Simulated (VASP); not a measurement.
**Si: geometry relaxation**

The run: geometry relaxation of Si (1 atom in the cell). Method and program: Kohn-Sham DFT of a periodic cell, PBE, VASP PAW PBE potentials, minimal, no spin polarisation (VASP 6.6.1).

The structure derives from a Materials Project entry.

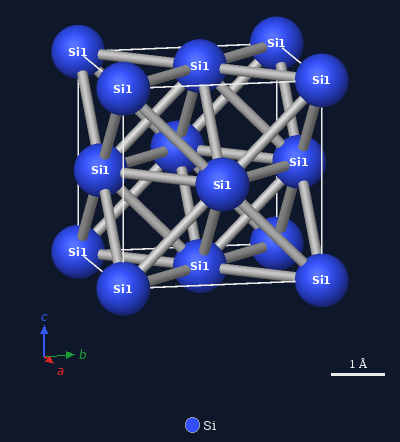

*The input geometry (ball-and-stick view of the cell 4 times as large as that of the calculation, set on its symmetry axes, seen slightly off an axis; atoms are numbered from 1 in the order of the input).*

## Summary

```csv
quantity,value
outcome,converged
space group (tolerance 0.01 Å),Fm-3m (225)
electrons treated,4
free energy,−4.8413 eV
Fermi energy,10.501 eV
gap on the k-point mesh,none (metallic)
pressure,0.01 GPa
final volume,14.25 Å³
largest force (length of the vector),under 0.001 eV/Å
hardware,"1 thread of Intel Xeon (Sapphire Rapids), 360 GiB of memory available, shared host"
wall time,1.5 s
peak memory,0.1 GiB
```

## INCAR
```
SYSTEM = Si
PREC = Accurate
ENCUT = 300
EDIFF = 1E-7
ISMEAR = 1
SIGMA = 0.1
LREAL = .FALSE.
LASPH = .TRUE.
NELM = 80
ALGO = Normal
ISIF = 2
LWAVE = .FALSE.
LCHARG = .FALSE.
GGA = PE
IBRION = 2
NSW = 40
EDIFFG = -0.01
```

## KPOINTS
```
Automatic mesh
0
G
  8 8 8
  0 0 0
```

## POSCAR
```
Si                                      
1.0
    0.0000000000      1.9241944374      1.9241944374
    1.9241944374      0.0000000000      1.9241944374
    1.9241944374      1.9241944374      0.0000000000
  Si            
     1
Direct
     0.0000000000000000    0.0000000000000000    0.0000000000000000
```

Run as:
```bash
cat potpaw_PBE.64/Si/POTCAR > POTCAR
mpirun -np 1 vasp_std > vasp.out
```

## OSZICAR
```
N       E                     dE             d eps       ncg     rms          rms(c)
DAV:   1    -0.292849204174E+01   -0.29285E+01   -0.14612E+03   390   0.335E+02
DAV:   2    -0.485148951517E+01   -0.19230E+01   -0.19208E+01   516   0.317E+01
DAV:   3    -0.486361421797E+01   -0.12125E-01   -0.12109E-01   426   0.256E+00
DAV:   4    -0.486363058958E+01   -0.16372E-04   -0.16370E-04   468   0.887E-02
DAV:   5    -0.486363061033E+01   -0.20752E-07   -0.22074E-07   426   0.206E-03    0.283E+00
DAV:   6    -0.484948123145E+01    0.14149E-01   -0.41955E-03   384   0.378E-01    0.156E+00
DAV:   7    -0.484137416260E+01    0.81071E-02   -0.84353E-03   390   0.533E-01    0.141E-01
DAV:   8    -0.484133457072E+01    0.39592E-04   -0.27359E-05   504   0.535E-02    0.158E-02
DAV:   9    -0.484133486323E+01   -0.29250E-06   -0.43711E-07   402   0.479E-03    0.112E-03
DAV:  10    -0.484133440668E+01    0.45655E-06   -0.10908E-08   348   0.717E-04    0.778E-04
DAV:  11    -0.484133432672E+01    0.79952E-07   -0.79735E-10   216   0.263E-04
   1 F= -.48413343E+01 E0= -.48411364E+01  d E =-.484133E+01
```

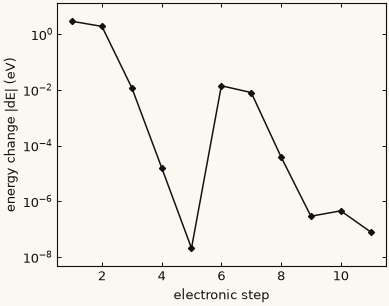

*Convergence of the self-consistent field: energy change |dE| against the electronic step.*

It takes 11 electronic steps. The density is held fixed in the first few steps, and dE rises again when its update begins.

## Parts of OUTCAR
```
SYSTEM = Si
   PREC = Accurate
   ENCUT = 300
   EDIFF = 1E-7
   ISMEAR = 1
   LREAL = .FALSE.
   LASPH = .TRUE.
   NELM = 80
   ISIF = 2
   GGA = PE
   IBRION = 2
   NSW = 40
   EDIFFG = -0.01

 ion  position               nearest neighbor table
   1  0.000  0.000  0.000-

  LATTYP: Found a face centered cubic cell.
 ALAT       =     3.8483888748

  Lattice vectors:

 A1 = (   0.0000000000,   1.9241944374,   1.9241944374)
 A2 = (   1.9241944374,   0.0000000000,   1.9241944374)
 A3 = (   1.9241944374,   1.9241944374,   0.0000000000)

Analysis of symmetry for initial positions (statically):
=====================================================================
 Subroutine PRICEL returns:
 Original cell was already a primitive cell.

 Routine SETGRP: Setting up the symmetry group for a
 face centered cubic supercell.

 Subroutine GETGRP returns: Found 48 space group operations
 (whereof 48 operations were pure point group operations)
 out of a pool of 48 trial point group operations.

The static configuration has the point symmetry O_h .

Analysis of symmetry for dynamics (positions and initial velocities):
=====================================================================
 Subroutine PRICEL returns:
 Original cell was already a primitive cell.

 Routine SETGRP: Setting up the symmetry group for a
 face centered cubic supercell.

 Subroutine GETGRP returns: Found 48 space group operations
 (whereof 48 operations were pure point group operations)
 out of a pool of 48 trial point group operations.

The dynamic configuration has the point symmetry O_h .

 Subroutine INISYM returns: Found 48 space group operations
 (whereof 48 operations are pure point group operations),
 and found     1 'primitive' translations

----------------------------------------------------------------------------------------

                                     Primitive cell

  volume of cell :      14.2488

  direct lattice vectors                    reciprocal lattice vectors
     0.000000000  1.924194437  1.924194437    -0.259849000  0.259849000  0.259849000
     1.924194437  0.000000000  1.924194437     0.259849000 -0.259849000  0.259849000
     1.924194437  1.924194437  0.000000000     0.259849000  0.259849000 -0.259849000

  length of vectors
     2.721221870  2.721221870  2.721221870     0.450071670  0.450071670  0.450071670

  position of ions in fractional coordinates (direct lattice)
     0.000000000  0.000000000  0.000000000

  ion indices of the primitive-cell ions
   primitive index   ion index
                 1           1

----------------------------------------------------------------------------------------

 KPOINTS: Automatic mesh

Automatic generation of k-mesh.
 Grid dimensions read from file:
 generate k-points for:    8    8    8

 Generating k-lattice:

  Cartesian coordinates                     Fractional coordinates (reciprocal lattice)
    -0.032481125  0.032481125  0.032481125     0.125000000  0.000000000  0.000000000
     0.032481125 -0.032481125  0.032481125     0.000000000  0.125000000  0.000000000
     0.032481125  0.032481125 -0.032481125     0.000000000  0.000000000  0.125000000

  Length of vectors
     0.056258959  0.056258959  0.056258959

  Shift w.r.t. Gamma in fractional coordinates (k-lattice)
     0.000000000  0.000000000  0.000000000

 Subroutine IBZKPT returns following result:
 ===========================================

 Found     29 irreducible k-points:

 Following reciprocal coordinates:
            Coordinates               Weight
  0.000000  0.000000  0.000000      1.000000
  0.125000  0.000000  0.000000      8.000000
  0.250000  0.000000  0.000000      8.000000
  0.375000  0.000000  0.000000      8.000000
  0.500000  0.000000  0.000000      4.000000
  0.125000  0.125000  0.000000      6.000000
  0.250000  0.125000  0.000000     24.000000
  0.375000  0.125000  0.000000     24.000000
  0.500000  0.125000  0.000000     24.000000
 -0.375000  0.125000  0.000000     24.000000
 -0.250000  0.125000  0.000000     24.000000
 -0.125000  0.125000  0.000000     12.000000
  0.250000  0.250000  0.000000      6.000000
  0.375000  0.250000  0.000000     24.000000
  0.500000  0.250000  0.000000     24.000000
 -0.375000  0.250000  0.000000     24.000000
 -0.250000  0.250000  0.000000     12.000000
  0.375000  0.375000  0.000000      6.000000
  0.500000  0.375000  0.000000     24.000000
 -0.375000  0.375000  0.000000     12.000000
  0.500000  0.500000  0.000000      3.000000
  0.375000  0.250000  0.125000     24.000000
  0.500000  0.250000  0.125000     48.000000
 -0.375000  0.250000  0.125000     24.000000
 [... further k-points ...]
   k-points           NKPTS =     29   k-points in BZ     NKDIM =     29   number of bands    NBANDS=      6
   number of dos      NEDOS =    301   number of ions     NIONS =      1
   total plane-waves  NPLWV =   4096
   dimension x,y,z NGX =    16 NGY =   16 NGZ =   16
   dimension x,y,z NGXF=    32 NGYF=   32 NGZF=   32
   ions per type =               1
   NGX,Y,Z   is equivalent  to a cutoff of   9.77,  9.77,  9.77 a.u.
   NGXF,Y,Z  is equivalent  to a cutoff of  19.55, 19.55, 19.55 a.u.
 SYSTEM =  Si
   PREC   = accura    normal or accurate (medium, high low for compatibility)
   ISTART =      0    job   : 0-new  1-cont  2-samecut
   ICHARG =      2    charge: 1-file 2-atom 10-const
   ISPIN  =      1    spin polarized calculation?
   LNONCOLLINEAR =      F non collinear calculations
   LSORBIT =      F    spin-orbit coupling
   LASPH  =      T    aspherical Exc in radial PAW
   ENCUT  =  300.0 eV  22.05 Ry    4.70 a.u.   3.84  3.84  3.84*2*pi/ulx,y,z
   NELM   =     80;   NELMIN=  2; NELMDL= -5     # of ELM steps
   EDIFF  = 0.1E-06   stopping-criterion for ELM
   LREAL  =      F    real-space projection
   EDIFFG = -.1E-01   stopping-criterion for IOM
   NSW    =     40    number of steps for IOM
   IBRION =      2    ionic relax: 0-MD 1-quasi-New 2-CG
   NFREE  =      1    steps in history (QN), initial steepest desc. (CG)
   ISIF   =      2    stress and relaxation
   ISYM   =      2    0-nonsym 1-usesym 2-fastsym
   POTIM  = 0.5000    time-step for ionic-motion
   TEBEG  =    0.0;   TEEND  =   0.0 temperature during run
   PSTRESS=    0.0 pullay stress
   NELECT =       4.0000    total number of electrons
   NUPDOWN=      -1.0000    fix difference up-down
   EMIN   =  10.00;   EMAX   =-10.00  energy-range for DOS
   EFERMI =   0.00;   METHOD = LEGACY
   ISMEAR =     1;   SIGMA  =   0.10  broadening in eV -4-tet -1-fermi 0-gaus
   EFERMI_NEDOS =   21; number of points for ismear=-14 and -15
   IALGO  =     38    algorithm
   IMIX   =      4    mixing-type and parameters
     AMIX     =   0.40;   BMIX     =  1.00
     AMIX_MAG =   1.60;   BMIX_MAG =  1.00
  volume/ion in A,a.u.               =      14.25        96.16
  Fermi-wavevector in a.u.,A,eV,Ry     =   1.071937  2.025667 15.633756  1.149049
  Thomas-Fermi vector in A             =   2.207692
   LORBIT       =      0    0 simple, 1 ext, 2 COOP (PROOUT), +10 PAW based schemes
   GGA     = PE    functional components
   LHFCALC =     F    Hartree Fock is set to
   AEXX    =    0.0000 exact exchange contribution
   IVDW    =     0    specifies the selected vdW correction
   LEPSILON=     F    determine dielectric tensor
   LRPA    =     F    only Hartree local field effects (RPA)
 conjugate gradient relaxation of ions
 non-spin polarized calculation
 Methfessel and Paxton  Order N= 1 SIGMA  =   0.10
  energy-cutoff  :      300.00
  volume of cell :       14.25
 maximum number of plane-waves:       176
   NGX =  7   NGY =  7   NGZ =  7

 number of electron       3.9999998 magnetization

 Free energy of the ion-electron system (eV)
  ---------------------------------------------------
  ext. energy  EPLUGINS =         0.00000000
  ---------------------------------------------------
  free energy    TOTEN  =        -4.84133433 eV

  energy without entropy =       -4.84074061  energy(sigma->0) =       -4.84113642

 E-fermi :  10.5015     XC(G=0): -11.2592     alpha+bet :-16.8327

 val. band max:       10.4129917451   @ k =   0.5000   0.3750   0.0000
 cond. band min:      10.5244252853   @ k =  -0.3750   0.2500   0.0000
 fundamental gap:      0.1114335402
 Fermi energy:        10.5014951091

 k-point     1 :       0.0000    0.0000    0.0000
  band No.  band energies     occupation
      1      -4.2240      2.00000
      2      21.6977      0.00000
      3      21.6977      0.00000
      4      21.6977      0.00000
      5      22.4012      0.00000
      6      22.4012      0.00000

 k-point     2 :       0.1250    0.0000    0.0000
  band No.  band energies     occupation
      1      -3.7645      2.00000
      2      16.9808      0.00000
      3      20.3041      0.00000
      4      20.3041      0.00000
      5      23.7826      0.00000
      6      24.2626      0.00000

 k-point     3 :       0.2500    0.0000    0.0000
  band No.  band energies     occupation
      1      -2.3922      2.00000
      2      11.6979     -0.00000
      3      19.3297      0.00000
      4      19.3297      0.00000
      5      23.6479      0.00000
      6      23.9566      0.00000

 k-point     4 :       0.3750    0.0000    0.0000
  band No.  band energies     occupation
      1      -0.1285      2.00000
      2       6.9913      2.00000
      3      19.0269      0.00000
      4      19.0269      0.00000
      5      22.1269      0.00000
      6      22.1269      0.00000

 k-point     5 :       0.5000    0.0000    0.0000
  band No.  band energies     occupation
      1       2.7179      2.00000
      2       3.3223      2.00000
      3      19.0733      0.00000
      4      19.0733      0.00000
      5      21.3115      0.00000
      6      21.3115      0.00000

 [... the levels of 18 k-points are left out ...]

 k-point    24 :      -0.3750    0.2500    0.1250
  band No.  band energies     occupation
      1       3.9224      2.00000
      2       4.4678      2.00000
      3      13.1139      0.00000
      4      13.7710      0.00000
      5      22.1249      0.00000
      6      23.2654      0.00000

 [... further k-points ...]

------------------------ aborting loop because EDIFF is reached ----------------------------------------

  FORCE on cell =-STRESS in cart. coord.  units (eV):
  Direction    XX          YY          ZZ          XY          YZ          ZX
  --------------------------------------------------------------------------------------
  -------------------------------------------------------------------------------------
  Total        0.0010824      0.0010824      0.0010824     -0.0000000     -0.0000000      0.0000000
  in kB        0.1217115      0.1217115      0.1217115     -0.0000000     -0.0000000      0.0000000
  external PRESSURE =       0.1217115 kB  Pullay stress =       0.0000000 kB

 VOLUME and BASIS-vectors are now :
 -----------------------------------------------------------------------------
  energy-cutoff  :      300.00
  volume of cell :       14.25
      direct lattice vectors                 reciprocal lattice vectors
     0.000000000  1.924194437  1.924194437    -0.259849000  0.259849000  0.259849000
     1.924194437  0.000000000  1.924194437     0.259849000 -0.259849000  0.259849000
     1.924194437  1.924194437  0.000000000     0.259849000  0.259849000 -0.259849000

 POSITION                                       TOTAL-FORCE (eV/Angst)
 -----------------------------------------------------------------------------------
      0.00000      0.00000      0.00000        -0.000000      0.000000      0.000000
 -----------------------------------------------------------------------------------
    total drift:                               -0.000000     -0.000000      0.000000

  FREE ENERGIE OF THE ION-ELECTRON SYSTEM (eV)
  ---------------------------------------------------
  free  energy   TOTEN  =        -4.8413343267 eV

  energy  without entropy=       -4.8407406097  energy(sigma->0) =       -4.84113642

 reached required accuracy - stopping structural energy minimisation
```

## CONTCAR
```
Si
   1.00000000000000
     0.0000000000000000    1.9241944374000000    1.9241944374000000
     1.9241944374000000    0.0000000000000000    1.9241944374000000
     1.9241944374000000    1.9241944374000000    0.0000000000000000
  Si
     1
Direct
     0.0000000000000000    0.0000000000000000    0.0000000000000000

  0.00000000E+00  0.00000000E+00  0.00000000E+00
```
